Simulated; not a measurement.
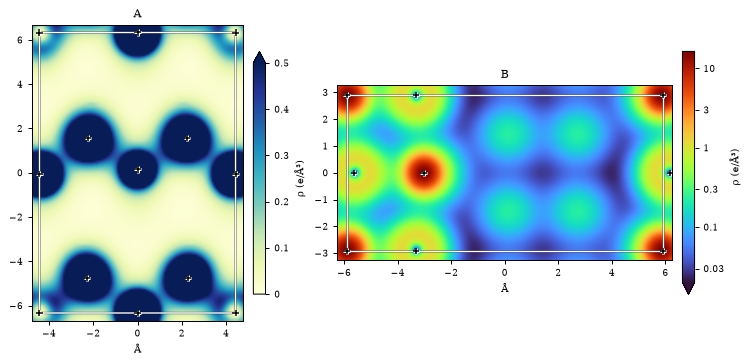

The valence pseudo-density of 2 systems, each on a plane through atoms (crosses mark nuclei in the plane).

Theory: DFT PBE, scalar-relativistic, plane waves, PAW.

System 1: Zn$_{5}$SiAg$_{2}$Te$_{8}$, the (100) plane of the conventional cell. Space group Imm2; a generated structure, not necessarily the stable one.

System 2: SnS, the (101) plane of the conventional cell. Space group Cmcm.

### Match each panel to its system.

Panel A is system 1, Zn$_{5}$SiAg$_{2}$Te$_{8}$: the plane holds Si, Zn, Ag and Te. Si–Te (2.65 Å): ρ is about 0.46 e/Å³ halfway. Panel B is system 2, SnS: the plane holds Sn and S. Sn–S (2.60 Å): ρ is about 0.42 e/Å³ halfway.

Of two timed runs behind this, the shorter took 38 s of wall time and the longer 1.9 min, on 4 threads of Intel Xeon 6975P-C (Granite Rapids) or Intel Xeon Platinum 8259CL (Skylake/Cascade Lake). Shared hosts; development build.
